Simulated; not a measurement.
Input of the run:

```yaml
crystal:
  lattice:
    - [-2.62333646, 4.776753505, 4.441674725]
    - [2.62333646, -4.776753505, 4.441674725]
    - [2.62333646, 4.776753505, -4.441674725]
  atoms:
    - { symbol: Si, position: [0.26034098, 0.84494489, 0.41539609] }
    - { symbol: Si, position: [0.0704512, 0.15505511, 0.91539609] }
    - { symbol: Si, position: [0.73965902, 0.15505511, 0.58460391] }
    - { symbol: Si, position: [0.9295488, 0.84494489, 0.08460391] }
    - { symbol: O, position: [0.5, 0.0, 0.5] }
    - { symbol: O, position: [0.0, 0.0, 0.0] }
    - { symbol: O, position: [0.79317541, 0.0, 0.29317541] }
    - { symbol: O, position: [0.20682459, 0.5, 0.20682459] }
    - { symbol: O, position: [0.20682459, 0.0, 0.70682459] }
    - { symbol: O, position: [0.79317541, 0.5, 0.79317541] }
    - { symbol: O, position: [0.86931113, 0.11931113, 0.75] }
    - { symbol: O, position: [0.13068887, 0.88068887, 0.25] }
hamiltonian:
  xc: pbesol
  pseudopotentials: { kind: paw }
kpoints:
  mp_grid: { grid: [6, 6, 6] }
  band_path:
    path:
      - [[0.0, 0.0, 0.0], [0.3254019083, -0.3254019083, -0.3254019083], [0.2915581838, -0.3592456328, -0.2915581838], [0.0, -0.5, 0.0], [-0.25, -0.25, -0.25], [0.0, 0.0, -0.5], [-0.3254019083, 0.3254019083, -0.6745980917], [-0.5, 0.5, -0.5], [0.0, 0.0, 0.0], [-0.4661562755, -0.4661562755, 0.4661562755], [-0.5, 0.0, 0.0], [-0.25, -0.25, -0.25]]
      - [[-0.2915581838, -0.6407543672, 0.2915581838], [-0.4661562755, -0.4661562755, 0.4661562755]]
      - [[-0.5338437245, 0.4661562755, -0.4661562755], [-0.5, 0.5, -0.5]]
    npoints: 10
scf:
  occupations: { method: fermi_dirac, width: 0.05 }
  n_extra_bands: 30
output:
  forces: true
  stress: true
  eigenvalues: true
  fatbands: false
```

System: SiO2, space group Imma (No. 74), 12 atoms in the primitive cell.

PBEsol, built-in PAW, no spin polarisation, no spin-orbit coupling, 6×6×6 k mesh, 420 eV cutoff, Fermi-Dirac smearing of 0.05 eV.

Predict the main features of the band structure and density of states. The path is Γ–X–L–T–W–R–X1–Z–Γ–Y–S–W|L1–Y|Y1–Z.

An insulator. The gap along this path is 5.57 eV and direct: both edges lie at Γ. At Z the top valence band lies only 0.02 eV lower. The top valence level at Γ is a single band, not degenerate (spin aside). The top valence band spans 0.4 eV and the lowest conduction band 2.6 eV. The direct gaps are 7.88 eV at T, 8.32 eV at X and 7.48 eV at Y.

The PAW data sets were made with another functional. LDA, GGA and most meta-GGA functionals understate gaps. The usual form of SiO2 is α-quartz. In reduced coordinates of the cell that was run, X is (0.325, −0.325, −0.325), L is (0.292, −0.359, −0.292), T is (0, −0.5, 0), W is (−0.25, −0.25, −0.25), R is (0, 0, −0.5), X1 is (−0.325, 0.325, −0.675), Z is (−0.5, 0.5, −0.5), Y is (−0.466, −0.466, 0.466), S is (−0.5, 0, 0), L1 is (−0.292, −0.641, 0.292) and Y1 is (−0.534, 0.466, −0.466).

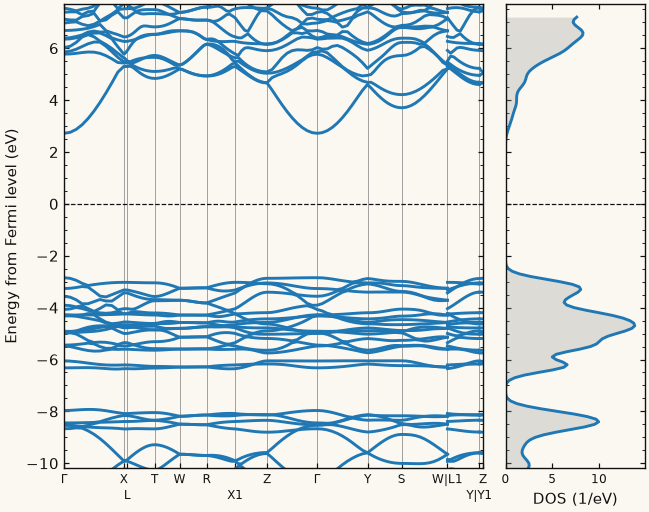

Band structure and density of states. Energies are counted from the Fermi level. The DOS curve is built from the levels of the k mesh with Gaussians 0.55 eV wide, which also blur the band edges; ripples of that width can come from the mesh.

Timing: the PBEsol band structure behind this (12 atoms in its input) needed 23 s on 4 threads of Arm Neoverse V1, with a peak memory of 1.1 GiB. The command was `dft run input.yaml --threads 4 --pin off --max-ram 11264MiB --backend cpu --events-out ev --progress --plain --runs-dir out`. The host was shared, and the program was a development build.
